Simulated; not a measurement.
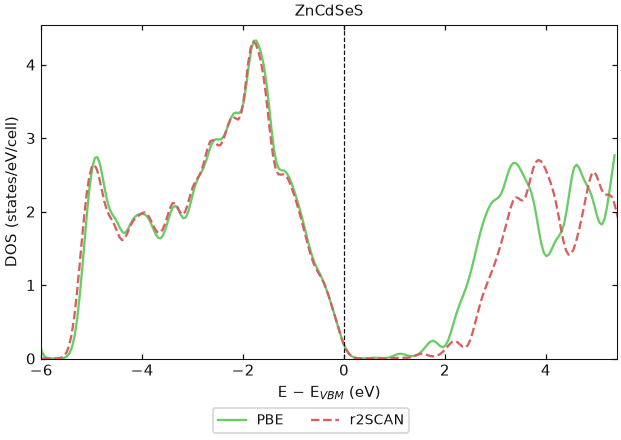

Total densities of states of ZnCdSeS, space group P1 (No. 1), 4 atoms in the cell, shear (xy) strain −2.1%, by two methods on the same cell. The curves are built from the levels of the k mesh with Gaussians 0.3 eV wide, which also blur the band edges. Each is counted from its own valence-band top.

Question: How do the methods compare?

Answer: PBE gives a gap of 0.62 eV and r2SCAN gives a gap of 1.10 eV.

Settings. PBE: DFT, PBE, plane waves, PAW, no spin polarisation, 12×12×4 k mesh, 420 eV cutoff, Fermi-Dirac smearing of 0.02 eV. r2SCAN: DFT, r2SCAN, plane waves, PAW, no spin polarisation, 12×12×4 k mesh, 500 eV cutoff.

Of two timed runs behind this (inputs of 4 atoms), the shorter took 44 s of wall time and the longer 2.2 min, on 4 threads of Arm Neoverse N1. The hosts were shared with other jobs. The program was a development build.
